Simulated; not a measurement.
**Two runs on Rh**

System: Rh (2 atoms in the cell).
Method of run A: DFT PBEsol, scalar-relativistic, plane waves, PAW, no spin polarisation.

The structure derives from an entry of the Crystallography Open Database. Text and figures count atoms from 1; the logs count them from 0 in places.

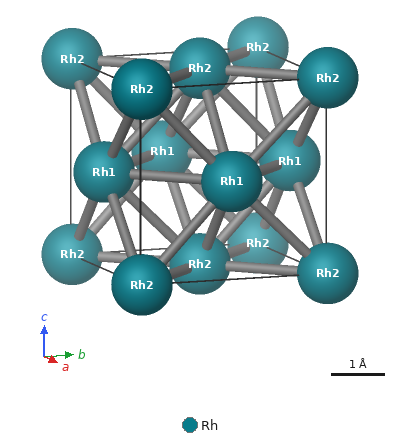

Figure 1. The structure as given in the input (ball-and-stick view of the cell 2 times as large as that of the calculation, set on its symmetry axes, seen slightly off an axis; atoms are numbered from 1 in the order of the input). An atom can appear more than once, as a periodic image. Near neighbours in the periodic cell (some may lie outside the picture): Rh has 12 Rh at 2.65 to 2.73 Å.

## The input, run A
```yaml
crystal:
  lattice:
    - [0.0, -1.90155, -1.90155]
    - [0.0, 1.90155, -1.90155]
    - [3.8031, 0.0, 0.0]
  atoms:
    - { symbol: Rh, position: [0.4921116984, 0.5078883016, 0.5] }
    - { symbol: Rh, position: [0.0078883016, -0.0078883016, 0.0] }
basis:
  ecutwfc: 420
kpoints:
  mp_grid: { grid: [18, 18, 12] }
hamiltonian:
  xc: pbesol
scf:
  occupations: { method: gaussian, width: 0.15 }
output:
  forces: true
  stress: true
  eigenvalues: true
```

Launched with:
```bash
dft run input.yaml --threads 2 --pin off --max-ram 5120MiB --backend cpu --events-out ev --progress --plain --runs-dir out
```

Hardware: 2 threads of Arm Neoverse V1, 24 GiB of memory available, shared host.

## Output, shortened to warnings, some set-up lines, iterations and results (run A)
```
Basis set: ecut = 420 eV, 537 PW (Γ), exchange–correlation on 36×36×54 points (8 copies of the dense FFT grid, shifted against one another)
Symmetry: 8 space group operations
k-points: 637 of 3888
Initial density: superposition of atomic densities (neutral atoms: chi_scale 0, normalization atom), corrected by the library's trained network
[...]
SCF iter   1: F=—  HF=-12677.492405 eV  |F-HF|=—  |Δ(HF+E_count)|=         —  Δρ=9.74e-3  dr2=2.17e-2  ethr=1.77e-3  ⟨swp⟩=4.6  Hψ=50680  notcnv=0
SCF iter   2: F=—  HF=-12677.489146 eV  |F-HF|=—  |Δ(HF+E_count)|=   3.26e-3  Δρ=4.94e-3  dr2=5.59e-3  ethr=6.38e-5  ⟨swp⟩=2.0  Hψ=23748  notcnv=0
SCF iter   3: F=—  HF=-12677.487116 eV  |F-HF|=—  |Δ(HF+E_count)|=   2.03e-3  Δρ=4.06e-4  dr2=1.84e-5  ethr=1.64e-5  ⟨swp⟩=2.0  Hψ=18982  notcnv=0
SCF iter   4: F=—  HF=-12677.487082 eV  |F-HF|=—  |Δ(HF+E_count)|=   3.39e-5  Δρ=8.12e-5  dr2=3.81e-7  ethr=5.40e-8  ⟨swp⟩=2.3  Hψ=23412  notcnv=0
SCF iter   5: F=-12677.487082 eV  HF=-12677.487082 eV  |F-HF|=1.19e-8  |Δ(HF+E_count)|=   5.14e-8  Δρ=1.23e-5  dr2=1.94e-8  ethr=1.12e-9  ⟨swp⟩=2.1  Hψ=24275  notcnv=0
SCF iter   6: F=-12677.487082 eV  HF=-12677.487082 eV  |F-HF|=6.58e-10  |Δ(HF+E_count)|=   4.58e-9  Δρ=2.65e-6  dr2=9.77e-10  ethr=5.70e-11  ⟨swp⟩=2.0  Hψ=45062  notcnv=0
SCF 1 converged in 6 iterations: F = -12677.487082 eV  dr2 = 9.77e-10
SCF converged after 6 iterations
Free energy (F): -12677.487082 eV
Harris-Foulkes:  -12677.487082 eV  (|F-HF|=6.58e-10)
Internal energy: -12677.458534 eV  (E = F + TS)
E sigma→0 (E₀):  -12677.472808 eV
Entropy (-TS):   -0.028548 eV (-14.274 meV/atom)
Fermi energy:    22.238726 eV
--- Per-component energies (eV) ---
  E_band       = -175.423927
  E_kinetic    = 1146.124712
  E_local      = -3128.057465  (includes V_loc(G=0)·N_el)
  E_nonlocal   = 712.546523
  E_hartree    = 1096.462524
  E_xc         = -441.160410
  E_vxc        = -555.845735  (∫ρ·V_xc dr)
  E_paw        = -7047.547505  (= ΣΔE_a)
  E_vpaw       = -543.119077  (= ΣTr[D̂ρ^β])
  E_aug_tail   = 0.001623  (compensation charges beyond the density's cutoff)
  E_ewald      = -5016.380936
  E_core_change = 0.552399  (= ΣΔE_core)
  E_smearing   = -0.028548  (= −TS)
  E_closure    = -0.000000  (closes the sum)
  Σ components = -12677.487082   (vs F -12677.487082, Δ=0.00e0)
--- Forces (eV/Å), atoms counted from 1 ---
  atom   1  Rh     0.00000000    -0.38177612     0.00000000
  atom   2  Rh     0.00000000     0.38177612     0.00000000
  max |Σ_I F_I| component: 5.55e-17 eV/Å
--- Stress (GPa, compression-positive) ---
       -4.738349       0.000000       0.000000
        0.000000      -4.654505       0.000000
        0.000000       0.000000      -5.151621
  P = ⅓ Tr σ = -4.8482 GPa (-48.482 kbar)
```

The input of run B differs as follows (lines with − go, lines with + come):
```diff
-  ecutwfc: 420
+  ecutwfc: "58.8 Ry"
-  xc: pbesol
+  xc: lda
```

Predict how the results change.

The total energies belong to different methods, so their difference says nothing on which is more stable or more accurate. The pressure goes from −4.85 to −10.98 GPa. The functional changes from PBEsol to LDA. The number of SCF iterations is the same. The plane waves at Γ go from 537 to 1417. On the same kind of shared host run B took about 2.3 times as long.

## Output, shortened to warnings, some set-up lines, iterations and results (run B)
```
Basis set: ecut = 800.0147556320471 eV, 1417 PW (Γ)
Symmetry: 8 space group operations
k-points: 637 of 3888
Initial density: superposition of atomic densities (neutral atoms: chi_scale 0, normalization atom), corrected by the library's trained network
[...]
SCF iter   1: F=—  HF=-12557.271263 eV  |F-HF|=—  |Δ(HF+E_count)|=         —  Δρ=1.10e-2  dr2=1.98e-2  ethr=1.77e-3  ⟨swp⟩=5.0  Hψ=53762  notcnv=0
SCF iter   2: F=—  HF=-12557.268643 eV  |F-HF|=—  |Δ(HF+E_count)|=   2.62e-3  Δρ=5.87e-3  dr2=5.10e-3  ethr=5.82e-5  ⟨swp⟩=2.2  Hψ=22630  notcnv=0
SCF iter   3: F=—  HF=-12557.266765 eV  |F-HF|=—  |Δ(HF+E_count)|=   1.88e-3  Δρ=1.59e-4  dr2=1.88e-6  ethr=1.50e-5  ⟨swp⟩=2.0  Hψ=18623  notcnv=0
SCF iter   4: F=—  HF=-12557.266774 eV  |F-HF|=—  |Δ(HF+E_count)|=   8.79e-6  Δρ=7.10e-5  dr2=8.87e-7  ethr=5.53e-9  ⟨swp⟩=2.1  Hψ=24682  notcnv=0
SCF iter   5: F=-12557.266774 eV  HF=-12557.266774 eV  |F-HF|=4.73e-9  |Δ(HF+E_count)|=   1.40e-7  Δρ=1.60e-5  dr2=1.34e-8  ethr=2.61e-9  ⟨swp⟩=2.2  Hψ=22386  notcnv=0
SCF iter   6: F=-12557.266774 eV  HF=-12557.266774 eV  |F-HF|=1.88e-9  |Δ(HF+E_count)|=   2.82e-9  Δρ=3.72e-6  dr2=2.59e-9  ethr=3.93e-11  ⟨swp⟩=1.9  Hψ=42658  notcnv=0
SCF 1 converged in 6 iterations: F = -12557.266774 eV  dr2 = 2.59e-9
SCF converged after 6 iterations
Free energy (F): -12557.266774 eV
Harris-Foulkes:  -12557.266774 eV  (|F-HF|=1.88e-9)
Internal energy: -12557.238182 eV  (E = F + TS)
E sigma→0 (E₀):  -12557.252478 eV
Entropy (-TS):   -0.028592 eV (-14.296 meV/atom)
Fermi energy:    22.062817 eV
--- Per-component energies (eV) ---
  E_band       = -180.549246
  E_kinetic    = 1146.584993
  E_local      = -3137.174717  (includes V_loc(G=0)·N_el)
  E_nonlocal   = 720.266423
  E_hartree    = 1096.965944
  E_xc         = -441.256654
  E_vxc        = -556.349184  (∫ρ·V_xc dr)
  E_paw        = -6927.488263  (= ΣΔE_a)
  E_vpaw       = -547.808931  (= ΣTr[D̂ρ^β])
  E_aug_tail   = 0.000062  (compensation charges beyond the density's cutoff)
  E_ewald      = -5016.380936
  E_core_change = 1.244964  (= ΣΔE_core)
  E_smearing   = -0.028592  (= −TS)
  E_closure    = -0.000000  (closes the sum)
  Σ components = -12557.266774   (vs F -12557.266774, Δ=0.00e0)
--- Forces (eV/Å), atoms counted from 1 ---
  atom   1  Rh     0.00000000    -0.36260182     0.00000000
  atom   2  Rh     0.00000000     0.36260182     0.00000000
  max |Σ_I F_I| component: 0.00e0 eV/Å
--- Stress (GPa, compression-positive) ---
      -10.879905       0.000000       0.000000
        0.000000     -10.786403       0.000000
        0.000000       0.000000     -11.280271
  P = ⅓ Tr σ = -10.9822 GPa (-109.822 kbar)
```

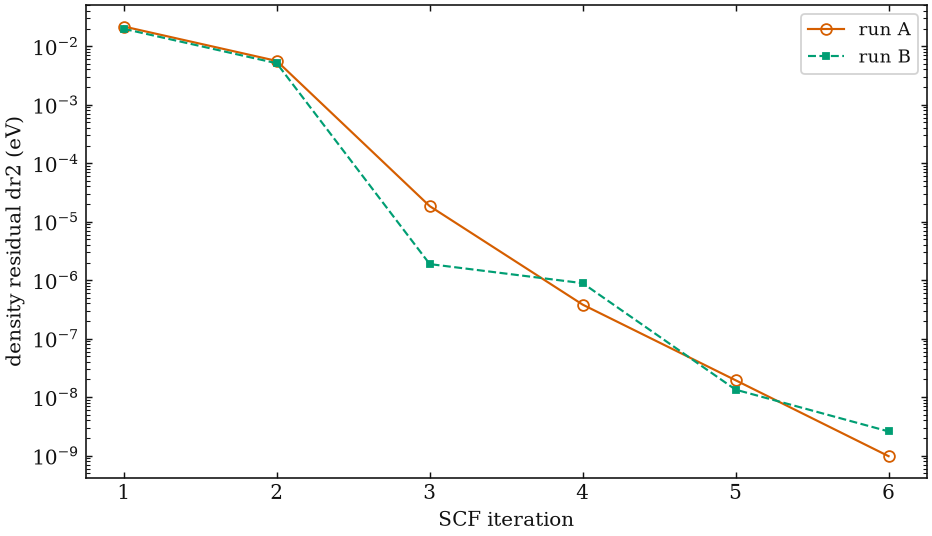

Figure 2. Convergence of the two runs: density residual dr2 against the SCF iteration. Run A takes 6 iterations in all, and run B takes 6.

## The two runs side by side

| quantity | run A | run B |
| --- | --- | --- |
| outcome | converged | converged |
| free energy per atom (eV) | −6338.7435 | −6278.6334 |
| energy per atom, smearing taken to zero (eV) | −6338.7364 | −6278.6262 |
| gap on the mesh (eV) | 0.00 | 0.00 |
| pressure (GPa) | −4.85 | −10.98 |
| largest force (eV/Å) | 0.382 | 0.363 |
| SCF iterations | 6 | 6 |
| irreducible k-points | 637 | 637 |
| plane waves at Γ | 537 | 1417 |
| wall time (shared host) | 8.8 s | 20 s |

For run B: The cell is under a tension of 11.0 GPa at this level, so it is not at its volume of zero pressure.
